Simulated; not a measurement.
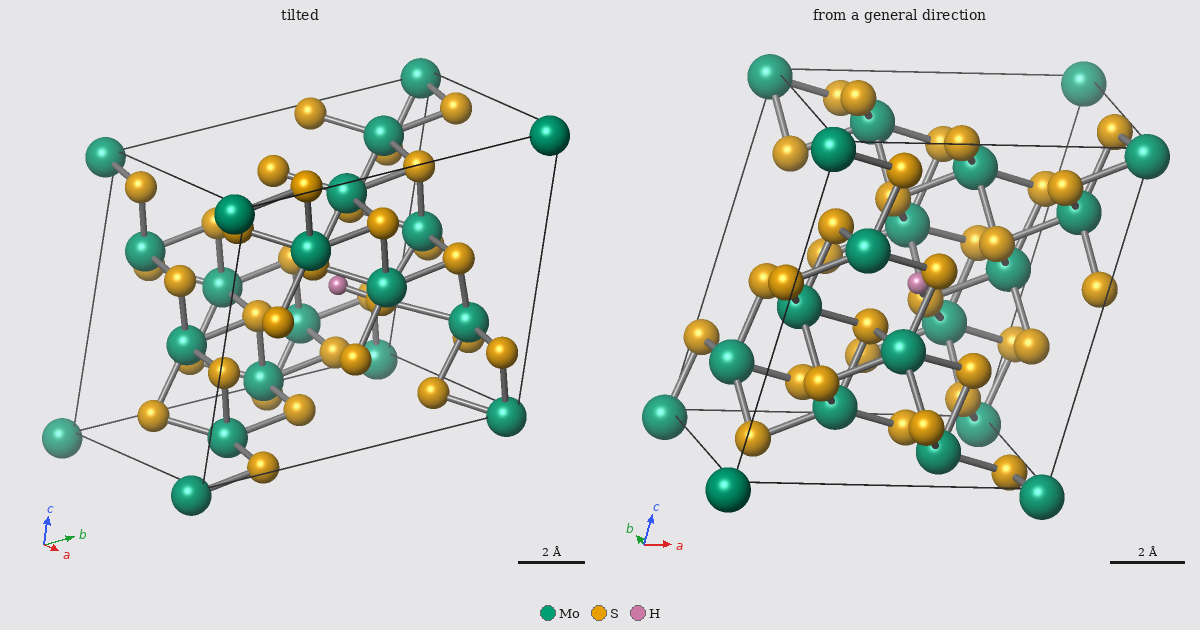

Structure drawing (ball-and-stick), viewed slightly off an axis and from a general direction. The wireframe shows the supercell. The host is MoS₂, in a cell of 39 sites, and the cell carries a charge of -1.

> Spot the defect.

An interstitial hydrogen atom. It is bonded to one S at about 1.4 Å. Some metal-metal contacts may not be counted.

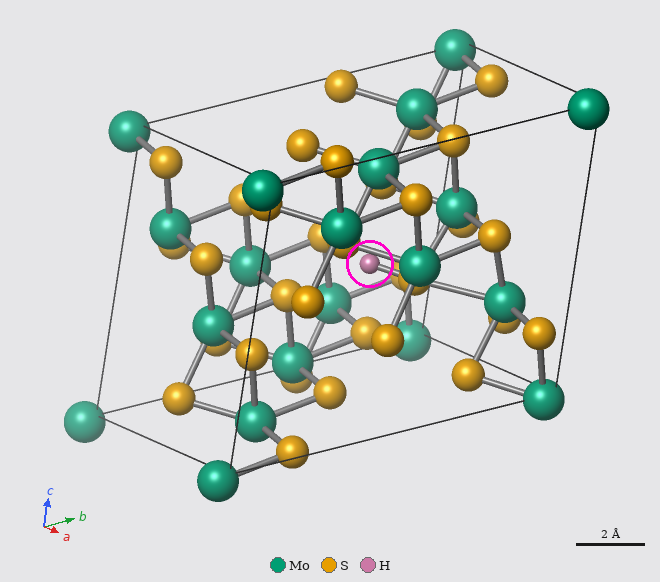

The same cell with a ring at the defect's site.

The atoms were relaxed in the host's cell with DFT PBE, scalar-relativistic, plane waves, PAW.

Time and hardware: the PBE relaxation behind this took 2.3 min on 4 threads of Intel Xeon 6975P-C (Granite Rapids). Shared machine; development build.
